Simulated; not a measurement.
System: TiCo₂, space group Fd-3m (No. 227).

Structure:
```
CELL_PARAMETERS angstrom
0.00000 3.28071 3.28071
3.28071 0.00000 3.28071
3.28071 3.28071 0.00000
ATOMIC_POSITIONS crystal
Ti 0.50000 0.50000 0.50000
Ti 0.75000 0.75000 0.75000
Co 0.12500 0.12500 0.12500
Co 0.62500 0.12500 0.12500
Co 0.12500 0.12500 0.62500
Co 0.12500 0.62500 0.12500
```

Input of one of the runs behind the figure:
```
crystal:
  lattice:
    - [0.0, 3.2807064866, 3.2807064866]
    - [3.2807064866, 0.0, 3.2807064866]
    - [3.2807064866, 3.2807064866, 0.0]
  atoms:
    - { symbol: Ti, position: [0.5, 0.5, 0.5] }
    - { symbol: Ti, position: [0.75, 0.75, 0.75] }
    - { symbol: Co, position: [0.125, 0.125, 0.125] }
    - { symbol: Co, position: [0.625, 0.125, 0.125] }
    - { symbol: Co, position: [0.125, 0.125, 0.625] }
    - { symbol: Co, position: [0.125, 0.625, 0.125] }
basis:
  ecutwfc: 420
kpoints:
  mp_grid: { grid: [10, 10, 10] }
hamiltonian:
  xc: pbesol
scf:
  occupations: { method: fermi_dirac, width: 0.15 }
output:
  eigenvalues: true
phonons:
  method: dfpt
  eigenvectors: true
```

Run as:
```bash
dft run input.yaml --threads 2 --pin off --max-ram 6144MiB --backend cpu --events-out ev --progress --plain --runs-dir out
```

Method: mode Grüneisen parameters, minus d ln(frequency) over d ln(volume), from cells at 0.98 and 1.02 times the rest volume with shape and atoms relaxed, modes matched by rank; plane waves with PAW datasets, Γ-centred k mesh. Level: PBEsol, no spin polarisation.

wave cutoff 420 eV; k mesh 10×10×10; occupations Fermi–Dirac; smearing width 0.15 eV; phonon method linear response; q mesh 1×1×1.

What does the calculation give for the mode Grüneisen parameters against frequency?

They run from −6.98 to 2.84; 3 of the 15 modes have negative values and soften under compression.

```json
{"at": "(0 0 0)", "frequency (cm⁻¹)": "38.4", "γ": "-6.98"}
{"at": "(0 0 0)", "frequency (cm⁻¹)": "38.4", "γ": "-6.98"}
{"at": "(0 0 0)", "frequency (cm⁻¹)": "38.4", "γ": "-6.98"}
{"at": "(0 0 0)", "frequency (cm⁻¹)": "160.6", "γ": "2.84"}
{"at": "(0 0 0)", "frequency (cm⁻¹)": "160.6", "γ": "2.84"}
{"at": "(0 0 0)", "frequency (cm⁻¹)": "160.6", "γ": "2.84"}
{"at": "(0 0 0)", "frequency (cm⁻¹)": "207.3", "γ": "2.10"}
{"at": "(0 0 0)", "frequency (cm⁻¹)": "207.3", "γ": "2.10"}
{"at": "(0 0 0)", "frequency (cm⁻¹)": "239.3", "γ": "1.79"}
{"at": "(0 0 0)", "frequency (cm⁻¹)": "239.3", "γ": "1.79"}
{"at": "(0 0 0)", "frequency (cm⁻¹)": "239.3", "γ": "1.79"}
{"at": "(0 0 0)", "frequency (cm⁻¹)": "302.7", "γ": "2.08"}
{"at": "(0 0 0)", "frequency (cm⁻¹)": "302.7", "γ": "2.08"}
{"at": "(0 0 0)", "frequency (cm⁻¹)": "302.7", "γ": "2.08"}
{"at": "(0 0 0)", "frequency (cm⁻¹)": "394.3", "γ": "2.08"}
```

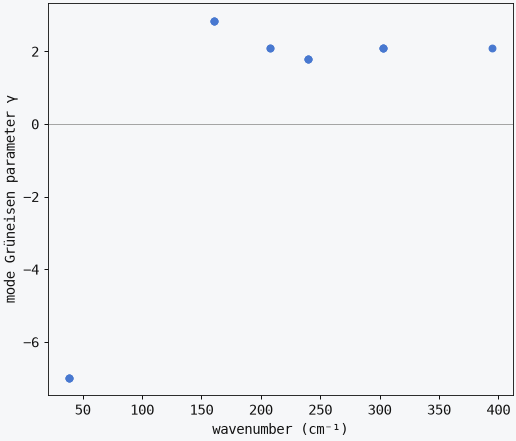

Note: metal sensitive to the k mesh; no spin polarisation, a magnetic state may lie lower.

Wall times: PBEsol single point (2 runs, 6 atoms), 5.2 to 7.7 s each; PBEsol cell relaxation (6 atoms), 23 s; PBEsol phonon run (3 runs), 2.8 to 4.5 min each. They ran on 2 threads of Arm Neoverse V2 or virtual AMD Turin (Zen 5). This isn't a like-for-like benchmark. The hosts were shared, and the program was a development build.
